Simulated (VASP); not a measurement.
Optical-spectrum calculation of GaSe (part 4 of 4)

Continued. System: GaSe (P6₃/mmc, 8 atoms in the cell). Method: Kohn-Sham DFT of a periodic cell, PBE, VASP PAW PBE potentials, recommended, no spin polarisation (VASP 6.6.1); cutoff 520 eV, 12×12×2 k-mesh, Gaussian smearing of 0.03 eV. The structure derives from an entry of the Crystallography Open Database.

Geometry of the input (Å; fractional positions):
```
3.7710  -0.0000  0.0000
-1.8855  3.2658  -0.0000
0.0000  0.0000  15.9667
Ga 0.3333  0.6667  0.1735
Ga 0.6667  0.3333  0.6735
Ga 0.3333  0.6667  0.3265
Ga 0.6667  0.3333  0.8265
Se 0.3333  0.6667  0.5995
Se 0.6667  0.3333  0.0995
Se 0.3333  0.6667  0.9005
Se 0.6667  0.3333  0.4005
```

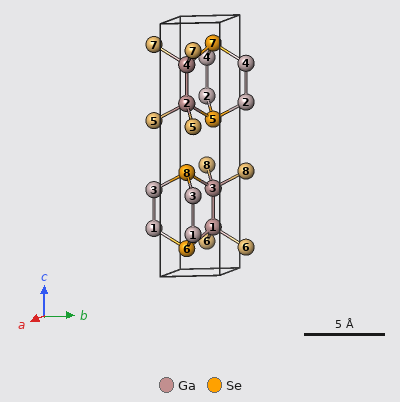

Fig. 1: The input geometry (ball-and-stick view of the cell of the calculation, seen slightly off an axis; neighbours outside the cell are drawn fainter; atoms are numbered from 1 in the order of the input).

**Parts of OUTCAR, continued**
```
    31.84061     0.68585     0.68585     0.68523    -0.00000    -0.00000    -0.00000
    32.25957     0.70328     0.70328     0.69341    -0.00000    -0.00000    -0.00000
    32.67852     0.69700     0.69700     0.70172    -0.00000    -0.00000     0.00000
    33.09748     0.70339     0.70339     0.70493    -0.00000    -0.00000    -0.00000
    33.51643     0.70331     0.70331     0.69973    -0.00000     0.00000     0.00000
    33.93539     0.70798     0.70798     0.70976    -0.00000     0.00000    -0.00000
    34.35434     0.72110     0.72110     0.72134    -0.00000     0.00000     0.00000
    34.77330     0.73410     0.73410     0.73283    -0.00000     0.00000    -0.00000
    35.19225     0.74631     0.74631     0.74536    -0.00000     0.00000    -0.00000
    35.61121     0.75607     0.75607     0.75514    -0.00000     0.00000    -0.00000
    36.03016     0.76450     0.76450     0.76360    -0.00000     0.00000    -0.00000
    36.44912     0.77207     0.77207     0.77120    -0.00000     0.00000    -0.00000
    36.86807     0.77901     0.77901     0.77818    -0.00000     0.00000    -0.00000
    37.28703     0.78545     0.78545     0.78466    -0.00000     0.00000    -0.00000
    37.70599     0.79148     0.79148     0.79073    -0.00000     0.00000    -0.00000
    38.12494     0.79716     0.79716     0.79645    -0.00000     0.00000    -0.00000
    38.54390     0.80253     0.80253     0.80186    -0.00000     0.00000    -0.00000
    38.96285     0.80763     0.80763     0.80700    -0.00000     0.00000    -0.00000
    39.38181     0.81248     0.81248     0.81189    -0.00000     0.00000    -0.00000
    39.80076     0.81711     0.81711     0.81655    -0.00000     0.00000    -0.00000
    40.21972     0.82154     0.82154     0.82101    -0.00000     0.00000    -0.00000
    40.63867     0.82578     0.82578     0.82528    -0.00000     0.00000    -0.00000
    41.05763     0.82985     0.82985     0.82938    -0.00000     0.00000    -0.00000
    41.47658     0.83375     0.83375     0.83331    -0.00000     0.00000    -0.00000
```

**CONTCAR**
```
GaSe
   1.00000000000000
     3.7709714894999999    0.0000000000000000    0.0000000000000000
    -1.8854857447000000    3.2657571068000002    0.0000000000000000
     0.0000000000000000    0.0000000000000000   15.9666906440999998
  Ga              Se
     4     4
Direct
     0.3333333332999970    0.6666666667000030    0.1734622962948720
     0.6666666667000030    0.3333333332999970    0.6734622962948720
     0.3333333332999970    0.6666666667000030    0.3265377037051280
     0.6666666667000030    0.3333333332999970    0.8265377037051280
     0.3333333332999970    0.6666666667000030    0.5995067271578947
     0.6666666667000030    0.3333333332999970    0.0995067271578947
     0.3333333332999970    0.6666666667000030    0.9004932728421053
     0.6666666667000030    0.3333333332999970    0.4004932728421053

  0.00000000E+00  0.00000000E+00  0.00000000E+00
  0.00000000E+00  0.00000000E+00  0.00000000E+00
  0.00000000E+00  0.00000000E+00  0.00000000E+00
  0.00000000E+00  0.00000000E+00  0.00000000E+00
  0.00000000E+00  0.00000000E+00  0.00000000E+00
  0.00000000E+00  0.00000000E+00  0.00000000E+00
  0.00000000E+00  0.00000000E+00  0.00000000E+00
  0.00000000E+00  0.00000000E+00  0.00000000E+00
```

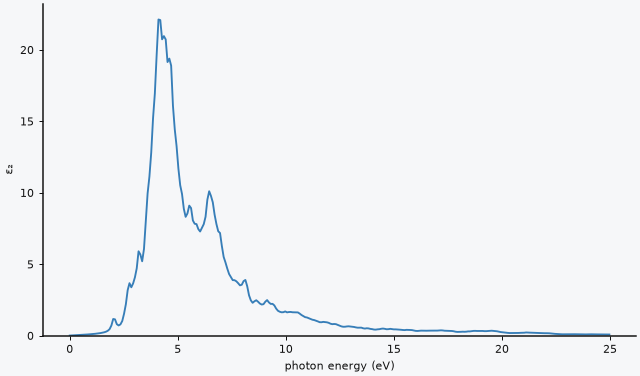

Fig. 2: Imaginary part of the dielectric function (first component that the program prints). The highest peak, 22.1, lies at 4.11 eV.

**Summary**

| quantity | value |
| --- | --- |
| outcome | converged |
| space group (tolerance 0.01 Å) | P6₃/mmc (194) |
| electrons treated | 76 |
| free energy | −30.2355 eV |
| Fermi energy of the self-consistent step | 3.561 eV |
| gap on the k-point mesh | 0.85 eV |
| pressure | 2.03 GPa |
| largest force (length of the vector) | 0.014 eV/Å |
| hardware | 4 threads of Intel Xeon @ 2.90GHz (Ice Lake), 64 GiB of memory available, shared host |
| wall time | 2.9 min (CPU time 12 min) |
| peak memory | 1.1 GiB |
